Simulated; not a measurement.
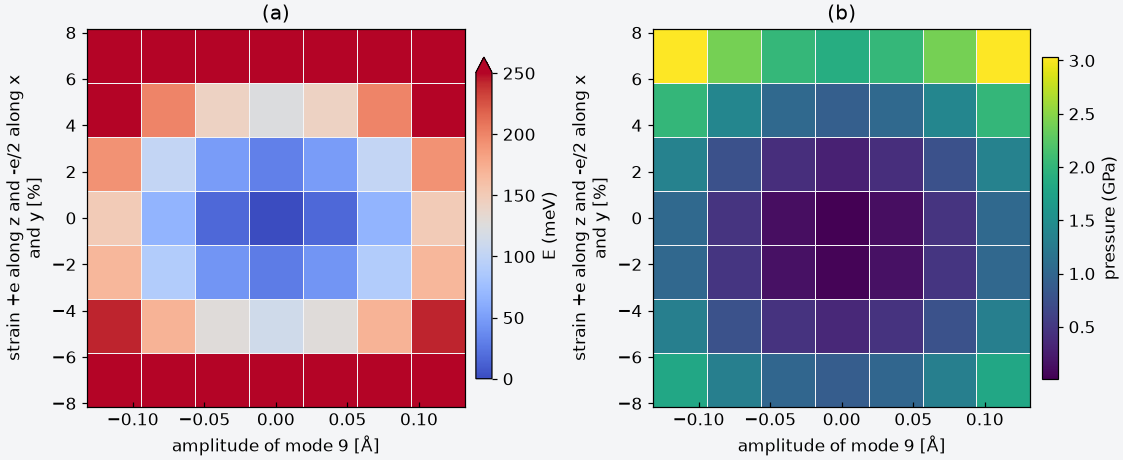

TiAl₃ (I4/mmm, No. 139; 4 atoms in the cell). The energy is mapped over a normal mode and a strain (zone-centre modes of the 4-atom cell of this scan) (x along [1 0 0], y along [0 1 0], z along [0 0 1] of the conventional cell). The first coordinate is: amplitude of mode 9 (343 cm⁻¹), largest displacement in the unstrained cell; the second: strain +e along z and -e/2 along x and y. Nothing is relaxed (the pattern is fixed in fractional coordinates). The grid has 7 × 7 points; 28 points were computed and 21 follow by symmetry. Points are written as (first, second). All energies are given in meV per cell relative to the lowest grid point. Theory: DFT PBEsol, scalar-relativistic, plane waves, PAW. Settings: cutoff 520 eV, k-mesh 14×14×14, gaussian smearing 0.15 eV, no spin polarisation.

Panel (a) is the energy and panel (b) the computed pressure on the same grid.

In the figure: one coloured cell a grid point, one colour for all values above the top of the scale.

How does the pressure vary over the map, and what is it at the lowest grid point?

Answer. It runs from 0.01 GPa at (0.000 Å, 0.00 %) to 3.03 GPa at (−0.113 Å, 7.00 %). At the lowest grid point, (0.000 Å, 0.00 %), it is 0.01 GPa.

PAW datasets: the set soft_1.

The run behind this (4 atoms in its input) took 21 min on 2 threads of Arm Neoverse N1. The command was `dft run input.yaml --threads 2 --pin off --max-ram 4096MiB --backend cpu --events-out ev --progress --plain --runs-dir out`. The host was shared with other jobs. The program was a development build.
